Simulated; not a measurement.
# Single-point calculation of CdCl2

CdCl2 (R-3m, 3 atoms in the cell), computed with DFT, PBE, plane waves, PAW, no spin polarisation.

The structure derives from an entry of the Crystallography Open Database. Figures and captions count atoms from 1; the log counts them from 0 in places.

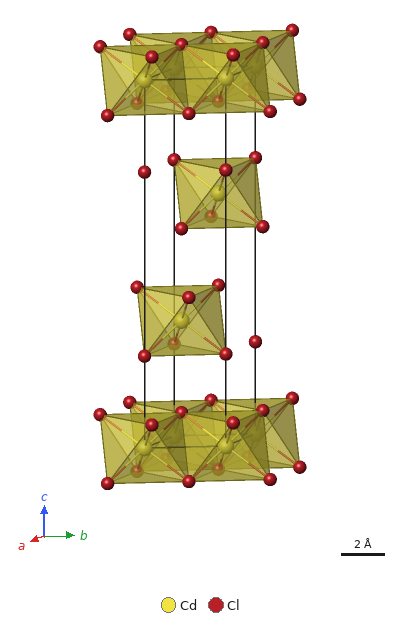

*The input geometry (polyhedral view of the cell 3 times as large as that of the calculation, set on its symmetry axes, seen slightly off an axis; polyhedra are completed across the faces of the cell). An atom can appear more than once, as a periodic image.*

## Input
```yaml
crystal:
  lattice:
    - [1.9267278752, 1.1123968574, 5.8192110649]
    - [-1.9267278752, 1.1123968574, 5.8192110649]
    - [0.0, -2.2247937148, 5.8192110649]
  atoms:
    - { symbol: Cd, position: [0.0, 0.0, 0.0] }
    - { symbol: Cl, position: [0.75, 0.75, 0.75] }
    - { symbol: Cl, position: [0.25, 0.25, 0.25] }
kpoints:
  mp_grid: { grid: [8, 8, 8] }
  band_path:
    path:
      - [0.0, 0.0, 0.0]
      - [0.5, 0.5, 0.5]
      - [0.8089720575, 0.1910279425, 0.5]
      - [0.5, -0.1910279425, 0.1910279425]
      - [0.5, 0.0, 0.0]
      - [0.0, 0.0, 0.0]
      - [0.3455139712, -0.3455139712, 0.0]
      - [0.6544860288, 0.0, 0.3455139712]
      - [0.5, 0.0, 0.5]
    npoints: 14
scf:
  occupations: { method: fermi_dirac, width: 0.02 }
hamiltonian:
  xc: pbe
  pseudopotentials: { kind: paw }
output:
  forces: true
  stress: true
  eigenvalues: true
  efg: { contact_densities: true }
  populations: true
```

Run as:
```bash
dft run input.yaml --threads 1 --pin off --max-ram 4096MiB --backend cpu --events-out ev --progress --plain --runs-dir out
```

## Output
```
basis.fft_grid_basis auto: the FFT boxes are laid along the combinations [[1, 0, -1], [0, 1, -1], [0, 0, 1]] of the cell's own vectors, 3.853, 3.853 and 6.230 Å long. The dense box has 27×27×45 points. Along the cell's own vectors, as sized, it would have 45×45×45, 2.78 times as many. Of the 12 symmetry operations that the crystal satisfies within crystal.symmetry.tolerance (time reversal apart; of a slab, those that keep its plane) the dense box along the cell's own vectors carries 12, and the one as laid loses 8 of those. basis.fft_grid_basis: typed keeps the cell's own vectors: state it where this run's energies or levels are differenced outside the engine with another run's, or held beside a run that keeps those vectors.
Cd: output.efg is read without spin–orbit coupling, which moves field gradients at and beside such atoms by some per cent and up to a factor of two; PAW files take it under magnetization.noncollinear and magnetization.spin_orbit
Engine: dft, aarch64-unknown-linux-gnu
Pseudopotentials: kind: paw
Pseudopotential: Cd, paw, valence charge 20, recommended cutoff 420 eV (normal), Cd.paw
Pseudopotential: Cl, paw, valence charge 7, recommended cutoff 420 eV (normal), Cl.paw
Functional definition: PBE
  parameter kappa = 0.804
  parameter beta = 0.06672455060314922
  exchange = pbe_x(kappa = kappa, mu = beta*pi^2/3)
  correlation = pbe_c(beta = beta)
Crystal: 3 atoms, lattice volume = 74.833 Å³
Basis set: ecut = 420 eV, 1465 PW (Γ), FFT grids on a1−a3, a2−a3, a3, exchange–correlation on 54×54×90 points (8 copies of the dense FFT grid, shifted against one another)
Bands: 21, of which v1, the nominal top of the filled ones, is band 17 counted from 1 (16 counted from 0)
Symmetry: 12 space group operations
Space group: R-3m (ITA 166), of the structure as read, at distance tolerance 4.2e-5 Å
k-points: 65 of 512
Non-local potential: Cd, projectors of the file, l = 0: 3, l = 1: 2, l = 2: 2, l = 3: 1
Non-local potential: Cl, projectors of the file, l = 0: 2, l = 1: 2, l = 2: 2
PAW form: soft (Blöchl's): semilocal exchange-correlation on the pseudo side does not see the compensation charge
PAW one-centre angular grid: Cd, 590 points (default); XC on 64 Gauss nodes
PAW one-centre angular grid: Cl, 110 points (default); XC on 64 Gauss nodes
Initial density: superposition of atomic densities (neutral atoms: chi_scale 0, normalization atom), corrected by the library's trained network
Initial wavefunctions: pseudopotential atomic-orbital guess
Functional: x = pbe(κ = 0.804, μ = 0.2195149727645171), c = pbe(β = 0.06672455060314922)
SCF iter   1: F=—  HF=-10416.718128 eV  |F-HF|=—  |Δ(HF+E_count)|=         —  Δρ=3.76e-4  dr2=5.22e-5  ethr=1.77e-3  ⟨swp⟩=6.1  Hψ=6325  notcnv=0
preconditioner: auto → Resta (q_TF=auto, 2.392 Å⁻¹)  ε∞=4.0  [insulator: Δε(μ)=3.406 eV  Ē_g=12.665 eV  σ=0.020 eV  W_gap=1.00  n_scr=22 (ndim 8)  ℏωp=21.9 eV  f_vac=0.123  D(μ)=0.00/eV (n_scr^D=0)  ε∞_Penn≈4.0]
SCF iter   2: F=—  HF=-10416.719107 eV  |F-HF|=—  |Δ(HF+E_count)|=   9.79e-4  Δρ=2.51e-4  dr2=2.67e-5  ethr=1.54e-7  ⟨swp⟩=3.0  Hψ=3744  notcnv=0
SCF iter   3: F=—  HF=-10416.719122 eV  |F-HF|=—  |Δ(HF+E_count)|=   1.52e-5  Δρ=1.24e-4  dr2=4.59e-6  ethr=7.87e-8  ⟨swp⟩=2.0  Hψ=1742  notcnv=0
SCF iter   4: F=—  HF=-10416.719134 eV  |F-HF|=—  |Δ(HF+E_count)|=   1.18e-5  Δρ=1.65e-5  dr2=2.56e-7  ethr=1.35e-8  ⟨swp⟩=2.0  Hψ=2210  notcnv=0
iter 5 did not close the SCF: its close was put off for the readings that it lacked (scf_convergence_deferred on its scf_iter line)
SCF iter   5: F=-10416.719134 eV  HF=-10416.719134 eV  |F-HF|=1.55e-8  |Δ(HF+E_count)|=   7.19e-8  Δρ=6.82e-6  dr2=4.25e-8  ethr=7.52e-10  ⟨swp⟩=2.1  Hψ=2033  notcnv=0
SCF iter   6: F=-10416.719134 eV  HF=-10416.719134 eV  |F-HF|=3.55e-10  |Δ(HF+E_count)|=   5.30e-9  Δρ=2.73e-6  dr2=6.90e-9  ethr=1.25e-10  ⟨swp⟩=2.2  Hψ=4705  notcnv=0
SCF 1 converged in 6 iterations: F = -10416.719134 eV  dr2 = 6.90e-9
  greatest PAW one-centre occupation: 1.000 electrons in one spin orbital (limit 2), on the Cd atom at site 0 (counted from 0), in its partial waves of l = 0
```

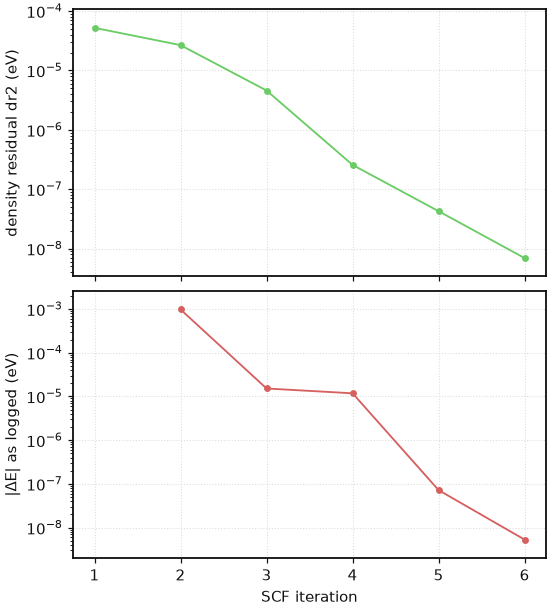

*Convergence of the self-consistent field: density residual dr2 and size of the energy change against the SCF iteration.*

The residual falls at every step.

```
NSCF: frozen V_eff on 113 k-points
SCF converged after 6 iterations
Free energy (F): -10416.719134 eV
Harris-Foulkes:  -10416.719134 eV  (|F-HF|=3.55e-10)
Internal energy: -10416.719134 eV  (E = F + TS)
E sigma→0 (E₀):  -10416.719134 eV
Fermi energy:    5.626594 eV
--- Per-component energies (eV) ---
  E_band       = -567.959317
  E_kinetic    = 826.428363
  E_local      = -4979.709065  (includes V_loc(G=0)·N_el)
  E_nonlocal   = 92.512770
  E_hartree    = 2246.957505
  E_xc         = -389.990312
  E_vxc        = -464.338206  (∫ρ·V_xc dr)
  E_paw        = -5403.657072  (= ΣΔE_a)
  E_vpaw       = -536.769191  (= ΣTr[D̂ρ^β])
  E_aug_tail   = 0.000194  (compensation charges beyond the density's cutoff)
  E_ewald      = -2809.261516
  E_smearing   = -0.000000  (= −TS)
  E_closure    = -0.000000  (closes the sum)
  Σ components = -10416.719134   (vs F -10416.719134, Δ=0.00e0)
--- Forces (eV/Å), atoms counted from 1 ---
  atom   1  Cd    -0.00000000     0.00000000     0.00000000
  atom   2  Cl    -0.00000000     0.00000000    -0.09781339
  atom   3  Cl     0.00000000    -0.00000000     0.09781339
  max |Σ_I F_I| component: 1.87e-30 eV/Å
--- Stress (GPa, compression-positive) ---
        1.443860       0.000000      -0.000000
        0.000000       1.443860      -0.000000
       -0.000000      -0.000000       1.314474
  P = ⅓ Tr σ = 1.4007 GPa (14.007 kbar)
--- PAW observables at the nuclei: V_zz in 10²¹ V/m², potentials from the cell's mean, atoms counted from 1 ---
  atom   1  Cd V_zz =    +1.738092   η = 0.0000   by run symmetry: allowed
            electrostatic potential = -7702.080992 V   contact ρ = 1035866.464682 e/Å³
  atom   2  Cl V_zz =    -2.780225   η = 0.0000   by run symmetry: allowed
            electrostatic potential = -1775.065927 V   contact ρ = 24096.737790 e/Å³
  atom   3  Cl V_zz =    -2.780225   η = 0.0000   by run symmetry: allowed
            electrostatic potential = -1775.065927 V   contact ρ = 24096.737790 e/Å³
--- Band table (eV; the first three rows and the last of 65) ---
  k-point 0: bands = ["-96.2884", "-57.3743", "-57.3729", "-57.3729", "-9.8452", "-9.1263", "-2.6455", "-2.6455", "-2.4921", "-2.2450", "-2.2450", "0.8570", "3.2654", "3.2654", "3.6650", "3.6650", "3.6907", "7.3009", "10.0648", "12.9064", "12.9064"]
  k-point 1: bands = ["-96.2883", "-57.3743", "-57.3731", "-57.3730", "-9.7769", "-9.1324", "-2.6168", "-2.5984", "-2.4492", "-2.2587", "-2.2469", "0.8956", "2.8138", "3.1601", "3.2759", "3.6312", "3.7380", "7.8144", "10.5621", "12.2456", "13.1401"]
  k-point 2: bands = ["-96.2883", "-57.3742", "-57.3736", "-57.3731", "-9.6024", "-9.1492", "-2.5653", "-2.5108", "-2.3265", "-2.2859", "-2.2280", "0.9511", "2.0983", "2.5960", "2.8879", "3.5762", "3.6247", "8.6191", "11.1828", "12.1329", "13.5983"]
  k-point 64: bands = ["-96.2884", "-57.3743", "-57.3729", "-57.3729", "-9.6618", "-9.3479", "-2.6418", "-2.6418", "-2.4355", "-2.2445", "-2.2445", "1.4484", "2.5327", "3.1265", "3.1265", "3.7939", "3.7939", "8.4232", "10.1220", "13.2267", "13.2267"]
--- Löwdin populations: 3 sites ---
  site symbol       q [e]
     0     Cd     18.6579
     1     Cl      7.5797
     2     Cl      7.5797
  spilling = 0.005373 (of n_electrons = 34.000000)
```

## File populations.tsv
```
# site	symbol	l	j	q
# orbitals = lowdin
# n_electrons = 34.000000
# spilling = 0.005373
0	Cd	0_4S	-	1.998567
0	Cd	0_5S	-	0.667513
0	Cd	1_4P	-	5.999762
0	Cd	2_4D	-	9.992074
1	Cl	0_3S	-	1.962155
1	Cl	1_3P	-	5.617551
2	Cl	0_3S	-	1.962155
2	Cl	1_3P	-	5.617551
```

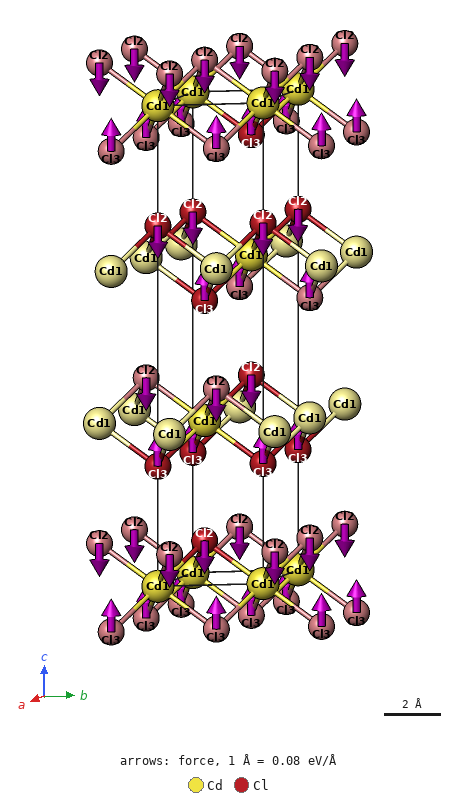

*Forces on the atoms as pink arrows (ball-and-stick view of the cell 3 times as large as that of the calculation, set on its symmetry axes, seen slightly off an axis; neighbours outside the cell are drawn fainter; atoms are numbered from 1 in the order of the input).*

The largest act on Cl2, Cl3 (0.10 eV/Å). The geometry is not a stationary point of this energy.

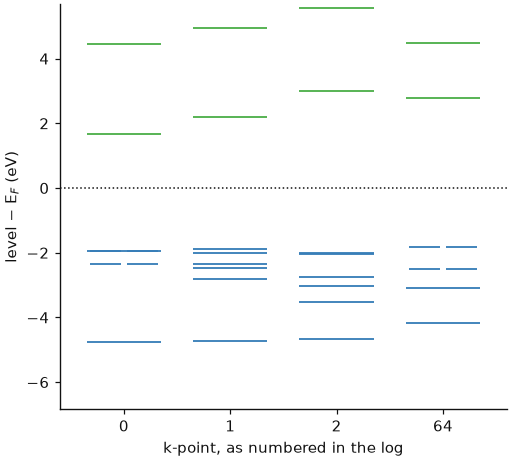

*Kohn–Sham levels near the Fermi level (dotted) at the few k-points that the log prints; levels within 0.02 eV of each other stand side by side.*

Among these points the highest filled and lowest empty levels are 3.51 eV apart; the gap on the full mesh, 3.41 eV, has an edge at a point that isn't printed.

## Key numbers

```tsv
quantity	value
outcome	converged
space group (tolerance 0.01 Å)	R-3m (166)
electrons treated	34
free energy	−10416.7191 eV
Fermi energy	5.627 eV
gap on the k-point mesh	3.41 eV
pressure	1.40 GPa
largest force (length of the vector)	0.098 eV/Å
hardware	1 thread of Arm Neoverse V2, 24 GiB of memory available, shared host
wall time	9.2 s
peak memory	0.42 GiB
```

Settings chosen away from the usual ones: magnetization = null. Warnings of the run: the field gradients leave out spin–orbit coupling.
